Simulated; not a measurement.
The coordinates of a crystal:

```cif
data_structure
_symmetry_space_group_name_H-M 'P 1'
_symmetry_Int_Tables_number 1
_cell_length_a 4.6180
_cell_length_b 4.6180
_cell_length_c 4.6180
_cell_angle_alpha 90.000
_cell_angle_beta 90.000
_cell_angle_gamma 90.000
_cell_volume 98.48
loop_
_atom_site_label
_atom_site_type_symbol
_atom_site_fract_x
_atom_site_fract_y
_atom_site_fract_z
_atom_site_occupancy
Zn1 Zn 0.00000 0.00000 0.00000 1
O1 O 0.25000 0.25000 0.25000 1
Zn2 Zn 0.00000 0.50000 0.50000 1
O2 O 0.25000 0.75000 0.75000 1
Zn3 Zn 0.50000 0.00000 0.50000 1
O3 O 0.75000 0.25000 0.75000 1
Zn4 Zn 0.50000 0.50000 0.00000 1
O4 O 0.75000 0.75000 0.25000 1
```

Say what kind of structure these coordinates give.

The material is ZnO. It is face-centred cubic, space group F-43m (No. 216). Type of structure: zinc blende (sphalerite type). With Z = 4, the cell contains 4 Zn, 4 O. The coordination shell of Zn holds four O in a tetrahedral arrangement at 2.00 Å. The coordination shell of O holds four Zn in a tetrahedral arrangement at 2.00 Å. The bonds build a three-dimensional framework.

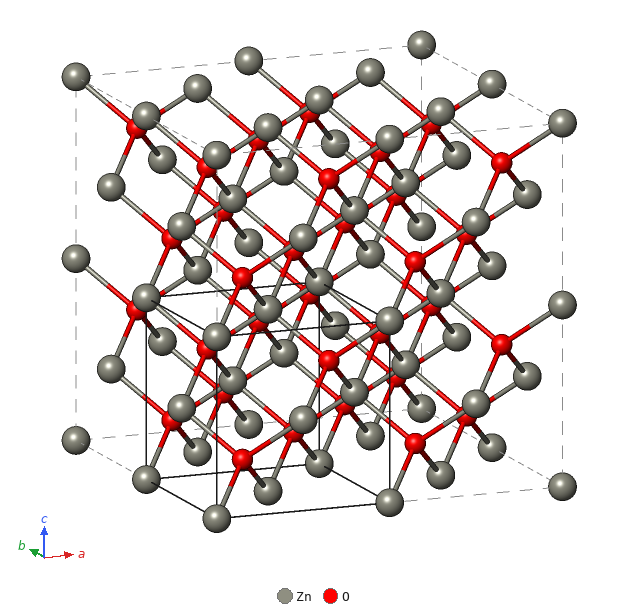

We look at a ball-and-stick model of the crystal slightly off an axis. The solid frame is a single conventional unit cell within a 2×2×2 block. Colours: zinc grey, oxygen red.

Starting structure: a structure listed in the Materials Project. Earlier steps of the study may have refined or changed the cell and positions. The program was used for an electronic-structure calculation on it.

The PBE single point behind this (16 atoms in its input) took 2.2 s of wall time on 4 threads of Arm Neoverse V2, with a peak memory of 0.59 GiB. The command was `dft run input.yaml --threads 4 --pin off --max-ram 8192MiB --backend cpu --events-out ev --progress --plain --runs-dir out`. The host was shared, and the program was a development build.
